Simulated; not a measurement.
# CdTe: 6 runs along one coordinate

System: CdTe (4 atoms in the cell).
Method: DFT, PBEsol, all-electron PAW with datasets made for the crystal, scalar-relativistic, no spin polarisation.

The 6 runs differ only in the geometry, by a strain of the cell at fixed fractional positions. Against run 4, the strain is εxx = −0.01 η, εxy = η, εxz = η, εyy = −0.01 η, εyz = η and εzz = −0.01 η. The structure derives from a Materials Project entry.

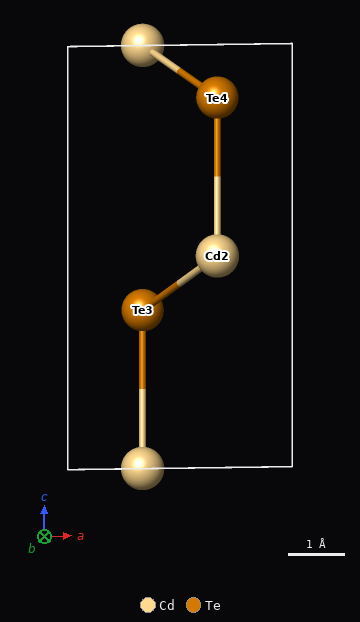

Figure 1. The structure of run 4 (ball-and-stick view of the cell of the calculation, along the b axis; atoms are numbered from 1 in the order of the input).

### Input of run 4
```yaml
crystal:
  lattice:
    - [4.6332671542, 0.0231663358, 0.0231663358]
    - [-2.2965709418, 4.0009438902, 0.0084794674]
    - [0.0380121609, 0.0380121609, 7.60243218]
  atoms:
    - { symbol: Cd, position: [0.3333333333, 0.6666666667, 0.00036456] }
    - { symbol: Cd, position: [0.6666666667, 0.3333333333, 0.50036456] }
    - { symbol: Te, position: [0.3333333333, 0.6666666667, 0.37463544] }
    - { symbol: Te, position: [0.6666666667, 0.3333333333, 0.87463544] }
kpoints:
  mp_grid: { grid: [8, 8, 4] }
scf:
  occupations: { method: fermi_dirac, width: 0.01 }
hamiltonian:
  xc: pbesol
  pseudopotentials: { kind: all_electron, datasets: crystal }
output:
  forces: true
  stress: true
  eigenvalues: true
  efg: { contact_densities: true }
```

Command:
```bash
dft run input.yaml --threads 1 --pin off --max-ram 6144MiB --backend cpu --events-out ev --progress --plain --runs-dir out
```

Run 2 differs from it as follows:
```diff
-    - [4.6332671542, 0.0231663358, 0.0231663358]
-    - [-2.2965709418, 4.0009438902, 0.0084794674]
-    - [0.0380121609, 0.0380121609, 7.60243218]
+    - [4.6332671542, -0.0463326715, -0.0463326715]
+    - [-2.3567588477, 4.0356933938, -0.0169589348]
+    - [-0.0760243218, -0.0760243218, 7.60243218]
```

### Results, with one run withheld

| run | strain parameter η (%) | free energy per atom, from the lowest run given (meV) | pressure (GPa) | gap on the mesh (eV) |
| --- | --- | --- | --- | --- |
| 1 | −1.9901 | 5.24 | −1.19 | 0.52 |
| 2 | −1.4926 | ? | ? | ? |
| 3 | −0.9951 | 0.01 | −1.25 | 0.57 |
| 4 | 0.0000 | 0.00 | −1.25 | 0.57 |
| 5 | 0.4975 | 1.86 | −1.23 | 0.56 |
| 6 | 0.9951 | 4.92 | −1.19 | 0.54 |

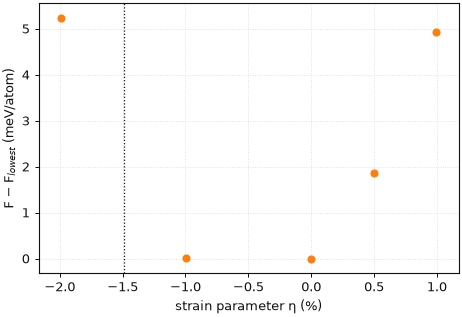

Figure 2. Free energy per atom of the runs given; the dotted line marks run 2.

Fit the runs given and predict run 2.

A cubic polynomial in the coordinate, fitted to the 5 runs given, misses them by under 0.01 meV per atom. With x = η + 0.2985, it reads F = −0.52834 + 1.0155 x + 2.5337 x² − 0.048708 x³ (meV per atom). At run 2 it gives 1.95 meV per atom, and the run itself gives 1.95. The fit has its minimum at η = −0.4978 %. The gap on the mesh lies between 0.52 eV (run 1) and 0.57 eV (run 4); run 2 has 0.55 eV. These are gaps of this functional on this mesh, which can miss the band edges; they aren't the measured gap.

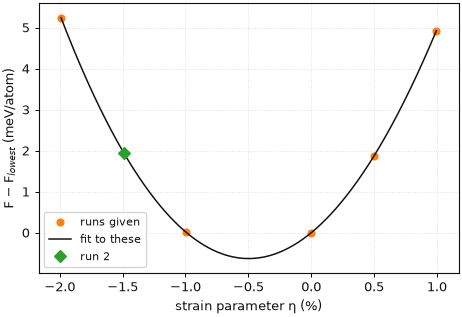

Figure 3. The fit and the withheld run.

### Output, shortened to warnings, some set-up lines, iterations and results (run 2)
```
Basis set: ecut = 240 eV, 1191 PW (Γ), exchange–correlation on 48×48×80 points (8 copies of the dense FFT grid, shifted against one another)
Symmetry: 1 space group operations
k-points: 132 of 256 (time reversal used)
Initial density: superposition of atomic densities (neutral atoms: chi_scale 0, normalization atom)
[...]
SCF iter   1: F=—  HF=-673943.997839 eV  |F-HF|=—  |Δ(HF+E_count)|=         —  Δρ=2.26e-2  dr2=1.45e0  ethr=4.26e-3  ⟨swp⟩=4.5  Hψ=15702  notcnv=0
SCF iter   2: F=—  HF=-673943.593340 eV  |F-HF|=—  |Δ(HF+E_count)|=   4.04e-1  Δρ=1.12e-2  dr2=2.81e-1  ethr=4.03e-3  ⟨swp⟩=2.8  Hψ=6065  notcnv=0  defer=3
SCF iter   3: F=—  HF=-673943.521490 eV  |F-HF|=—  |Δ(HF+E_count)|=   7.18e-2  Δρ=3.56e-3  dr2=1.98e-2  ethr=5.89e-5  ⟨swp⟩=2.8  Hψ=13904  notcnv=0  defer=28
SCF iter   4: F=—  HF=-673943.516916 eV  |F-HF|=—  |Δ(HF+E_count)|=   4.57e-3  Δρ=1.54e-3  dr2=2.55e-3  ethr=5.51e-5  ⟨swp⟩=3.3  Hψ=7968  notcnv=0  defer=34
SCF iter   5: F=—  HF=-673943.520963 eV  |F-HF|=—  |Δ(HF+E_count)|=   4.05e-3  Δρ=5.96e-4  dr2=4.84e-4  ethr=7.07e-6  ⟨swp⟩=3.3  Hψ=6190  notcnv=0  defer=37
SCF iter   6: F=—  HF=-673943.521099 eV  |F-HF|=—  |Δ(HF+E_count)|=   1.37e-4  Δρ=2.61e-4  dr2=1.25e-4  ethr=1.34e-6  ⟨swp⟩=2.2  Hψ=6431  notcnv=0  defer=17
SCF iter   7: F=—  HF=-673943.521182 eV  |F-HF|=—  |Δ(HF+E_count)|=   8.24e-5  Δρ=5.54e-5  dr2=6.72e-6  ethr=3.47e-7  ⟨swp⟩=3.3  Hψ=7538  notcnv=0  defer=22
SCF iter   8: F=—  HF=-673943.521204 eV  |F-HF|=—  |Δ(HF+E_count)|=   2.18e-5  Δρ=1.83e-5  dr2=9.18e-7  ethr=1.87e-8  ⟨swp⟩=3.1  Hψ=6612  notcnv=0  defer=13
SCF iter   9: F=-673943.521206 eV  HF=-673943.521206 eV  |F-HF|=6.44e-8  |Δ(HF+E_count)|=   1.87e-6  Δρ=5.73e-6  dr2=6.16e-8  ethr=2.55e-9  ⟨swp⟩=3.3  Hψ=7427  notcnv=0  …
SCF 1 converged in 9 iterations: F = -673943.521206 eV  dr2 = 6.16e-8
  Residual-converged pass: ⟨swp⟩=4.0  Hψ=7352  notcnv=0  max |occ|·‖R‖ = 6.6e-6 eV (tolerance 6.7e-6 eV)  dr2=6.24e-8  dr2_onsite=3.08e-8  max |Δocc| = 6.6e-17
SCF converged after 9 iterations
Free energy (F): -673943.521206 eV
Harris-Foulkes:  -673943.521206 eV  (|F-HF|=6.44e-8)
Internal energy: -673943.521206 eV  (E = F + TS)
E sigma→0 (E₀):  -673943.521206 eV
Past the cutoff: the bands carry plane waves up to 1.75 times it, of which those up to 1.5 times it add -0.000309 eV an atom, each by itself; the spheres take 0.000465 eV an atom off the energy for waves past 1.75 times it
By the cutoff:   a pressure is off by up to 0.007 GPa (1.2 times the spheres' own share and the shells' term, over an atom's volume, and 0.004 GPa: a bound that held against runs at twice the plane waves)
Past the cutoffs: a stress includes 0.0013 GPa for waves and charges beyond them, in addition to the slope of what the spheres take
In the spheres:  the bands' charges fall short by 3.5e-6 e at most (sound up to 1e-3), those of shells solved beside the bands by 3.6e-7 e (sound up to 5e-4)
Fermi energy:    8.450530 eV
--- Per-component energies (eV) ---
  E_band       = 66.420394
  E_kinetic    = 373.997392
  E_local      = -10292.830409  (includes V_loc(G=0)·N_el)
  E_nonlocal   = 626.572278
  E_hartree    = 4938.875881
  E_xc         = -282.802048
  E_vxc        = -315.154808  (∫ρ·V_xc dr)
  E_paw        = -683600.961033  (= ΣΔE_a)
  E_vpaw       = -22212.776359  (= ΣTr[D̂ρ^β])
  E_ewald      = -7715.255471
  E_smearing   = -0.000000  (= −TS)
  E_closure    = 22008.882205  (closes the sum)
  Σ components = -673943.521206   (vs F -673943.521206, Δ=0.00e0)
  The terms above E_closure are by the made datasets' own strengths, without shells solved beside the bands.
--- Forces (eV/Å), atoms counted from 1 ---
  atom   1  Cd     0.14410305     0.06625586     0.00106506
  atom   2  Cd    -0.01717274     0.05994117    -0.00484888
  atom   3  Te     0.04084057    -0.05994086     0.00654781
  atom   4  Te    -0.16777474    -0.06626312    -0.00278596
  max |Σ_I F_I| component: 2.20e-5 eV/Å
--- Stress (GPa, compression-positive) ---
       -1.204413       0.522716       0.342444
        0.522716      -1.216588       0.341675
        0.342444       0.341675      -1.260183
  P = ⅓ Tr σ = -1.2271 GPa (-12.271 kbar)
  It holds what live shells' own plane waves past their cutoff add
--- PAW observables at the nuclei: V_zz in 10²¹ V/m², potentials from the cell's mean, atoms counted from 1 ---
  atom   1  Cd V_zz =    -1.458674   η = 0.7263   by run symmetry: allowed
            electrostatic potential = -7701.683255 V   contact ρ = 1034362.517660 e/Å³
  atom   2  Cd V_zz =    +0.967533   η = 0.4511   by run symmetry: allowed
[...]
```

The program warns: the field gradients leave out spin–orbit coupling.

Cost: 6 timed runs behind this (inputs of 4 atoms) took 38 to 40 s of wall time each (median 39 s), on one thread of Intel Xeon 6975P-C (Granite Rapids). The hosts were shared, so the times are rough. The program was a development build.
